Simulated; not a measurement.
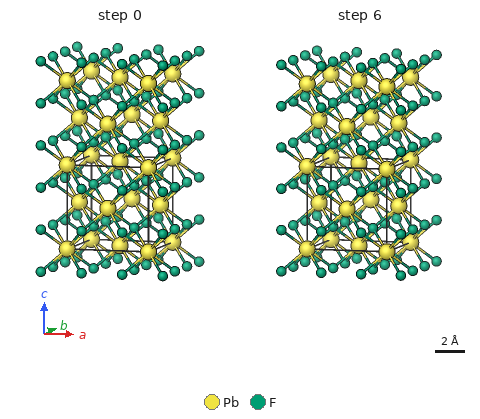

The structure of a crystal of PbF2 (set up in Fm-3m) before (left) and after (right) a relaxation, at one scale.

Style: ball-and-stick. Shown: the conventional cell (4 times the calculation's cell), repeated 1 × 1 × 2 with one cell outlined, slightly off an axis. Lengths and directions refer to the drawn axes.

The run lets cell and atoms move.

Computed with an electronic-structure code, Kohn-Sham DFT of a periodic cell, LDA, built-in PAW.

Input file:
```yaml
crystal:
  lattice:
    - [0.0, 2.96366, 2.96366]
    - [2.96366, 0.0, 2.96366]
    - [2.96366, 2.96366, 0.0]
  atoms:
    - { symbol: Pb, position: [0.0, 0.0, 0.0] }
    - { symbol: F, position: [0.75, 0.75, 0.75] }
    - { symbol: F, position: [0.25, 0.25, 0.25] }
hamiltonian:
  xc: lda
  pseudopotentials: { kind: paw }
kpoints:
  mp_grid: { grid: [8, 8, 8] }
scf:
  occupations: { method: fermi_dirac, width: 0.05 }
output:
  forces: true
  stress: true
relax:
  f_tol: 0.01
  max_steps: 40
  cell: { stress_tol: 0.05 }
```

Launched with:
```bash
dft run input.yaml --threads 2 --pin off --max-ram 5632MiB --backend cpu --events-out ev --progress --plain --runs-dir out
```

Summarise the run.

Answer. Over 4 accepted moves (6 points after the start) the energy falls by 15.1 meV per atom. All forces vanish by symmetry, so only the cell relaxes. Pressure: −4.53 GPa at the start and −0.03 GPa at the end. At 2 points the geometry stayed and the basis and grid were re-selected for the new cell (energy shift of 2.8 meV per atom at most each time). The atoms keep their places relative to the cell (all moves are under 0.005 Å). Cell: a = b = c 5.927 → 5.812 Å (−1.9 %). Volume −5.7 %. Some distances before and after: F–Pb 2.567 → 2.517 Å. The space group stays Fm-3m (No. 225).

The LDA cell relaxation behind this (3 atoms in its input) took 1.6 s of wall time on 2 threads of AMD EPYC 9R45 (Zen 5), with a peak memory of 0.46 GiB. The host was shared, and the program was a development build.
